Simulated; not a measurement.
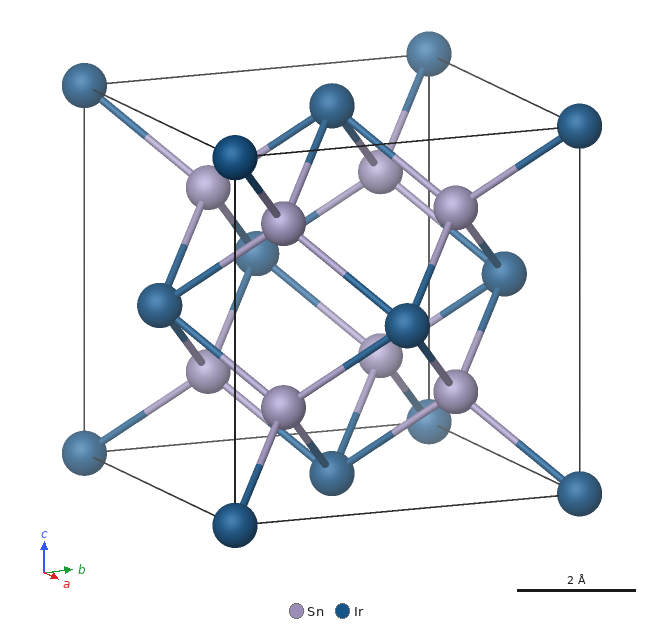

Ball-and-stick representation of a periodic structure, projected slightly off an axis. The conventional unit cell is outlined; an atom on or near a face, edge or corner is repeated at each equivalent position.

Lattice parameters: a = 6.42 Å, b = 6.42 Å, c = 6.42 Å, α = 90.00°, β = 90.00°, γ = 90.00°.

Connected in the drawing: Ir–Sn up to 3.11 Å (cut-off distances).

Read off the composition.

Sn$_{2}$Ir. The cell holds 8 Sn, 4 Ir, counting shared atoms by their share.

What kind of lattice is this?

Face-centred cubic.

Identify the space group.

Fm-3m (No. 225), with Sn on 8c and Ir on 4a.

Which known structure type is this?

Fluorite (CaF₂ type).

What is the topology of the bonding, in broad terms?

The bonds build a three-dimensional framework.

Provenance: a structure as deposited in the Crystallography Open Database. The cell was then strained or its atoms displaced on purpose. The program was used for an electronic-structure calculation on it.

At this level of theory the run's own cell isn't at rest (stretched, at -6 GPa), so its distances can differ from those at equilibrium, the more so the softer the solid.

Timing: the LDA single point behind this (3 atoms in its input) took 4.2 s on one thread (processor not recorded). The program was a development build.
